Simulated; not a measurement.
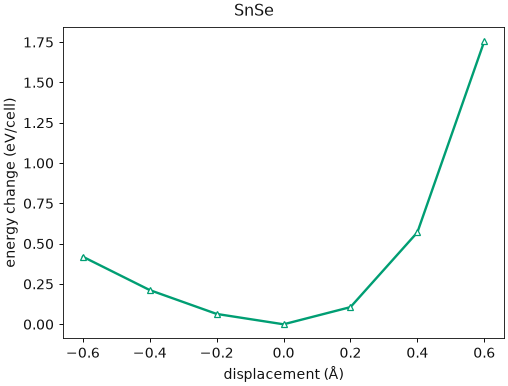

The picture above shows the energy change against displacement for SnSe, space group Pnma (No. 62).

Starting cell:
```xyz
8
Lattice="11.7942 0.0000 0.0000 0.0000 4.2070 0.0000 0.0000 0.0000 4.5671" Properties=species:S:1:pos:R:3 pbc="T T T"
Sn    1.4327    1.0518    0.5319
Sn   10.3614    3.1553    4.0352
Sn    4.4644    3.1553    2.8155
Sn    7.3298    1.0518    1.7516
Se   10.0826    1.0518    2.1755
Se    1.7116    3.1553    2.3916
Se    7.6086    3.1553    4.4590
Se    4.1855    1.0518    0.1081
```

Calculation: one atom of a crystal moved along a line, all else fixed, by plane-wave density functional theory with PAW datasets, free energies less that of the undisturbed cell, pressure positive in compression; scalar-relativistic. Level: PBE, no spin polarisation.

| setting | value |
| --- | --- |
| wave cutoff | 420 eV |
| k mesh | 4×6×6 |
| occupations | Gaussian |
| smearing width | 0.05 eV |
| k shift | (0, 0, 0) (mesh steps) |
| start | relaxed |
| moved atom | 1 |
| direction | (0.9883, 0, −0.1522) (Cartesian unit vector) |

From this curve and the settings, what does the calculation give for the force along the direction (sum over moved atoms), pressure and gap on the k mesh at the same points?

The force along the direction (sum over moved atoms) falls from 1.20 eV/Å at displacement −0.6 Å to −8.70 eV/Å at 0.6 Å, and changes sign near 0.0 Å. The pressure goes from −0.621 GPa at displacement −0.6 Å to 4.546 GPa at 0.6 Å, not monotonically, with a low of −0.651 GPa at −0.4 Å, and changes sign near 0.0 Å. The gap on the k mesh stays open and runs from 0.071 eV at displacement −0.6 Å to 0.410 eV at 0.6 Å, with its largest value, 0.655 eV, at 0.2 Å.

```csv
displacement (Å),force along the direction (sum over moved atoms) (eV/Å),pressure (GPa),gap on the k mesh (eV)
-0.6,1.20,-0.621,0.071
-0.4,0.89,-0.651,0.323
-0.2,0.57,-0.450,0.549
0.0,0.00,0.002,0.639
0.2,-1.21,0.800,0.655
0.4,-3.71,2.169,0.582
0.6,-8.70,4.546,0.410
```

Run times: 7 of the runs behind this (PBE single point; inputs of 8 atoms) needed 33 to 67 s of wall time each (median 49 s), on 2 threads of Arm Neoverse V1. Launch command: `dft run input.yaml --threads 2 --pin off --max-ram 5120MiB --backend cpu --events-out ev --progress --plain --runs-dir out`. The hosts were shared, so the times are rough. The program was a development build.
